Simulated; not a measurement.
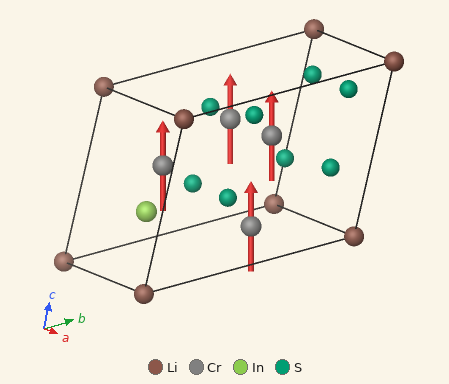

The figure gives a spheres-only picture of the atoms, viewed slightly off an axis. The simulation cell is outlined; an atom on or near a face, edge or corner is repeated at each equivalent position. Arrows are the site magnetic moments above 0.25 μB (those induced on non-metal atoms are left out); longer means larger, and red and blue are up and down (without spin-orbit coupling the axis itself is arbitrary).

This is the state reached for LiCr4InS8. Computational set-up: DFT PBE, scalar-relativistic, plane waves, PAW, plane waves up to 420 eV, a 6×6×6 sampling of the Brillouin zone, Gaussian smearing of 0.1 eV, collinear spins.

Read the magnetic state from the picture.

Answer. Ferromagnetic (within this cell). Site moments: 4 Cr +2.7 μB. The net spin moment of the whole cell is 12.0 μB, including what lies between the atoms and on sites without an arrow.

The structure was taken from a structure listed in the Materials Project. This is the structure after a relaxation with DFT PBE, scalar-relativistic, plane waves, PAW.

The PBE cell relaxation behind this (14 atoms in its input) took 3.5 min (wall time) on 4 threads of Intel Xeon at 2.5 GHz (Skylake/Cascade Lake), with a peak memory of 1.2 GiB. Command: `dft run input.yaml --threads 4 --pin off --max-ram 10240MiB --backend cpu --events-out ev --progress --plain --runs-dir out`. The host was shared, and the program was a development build.
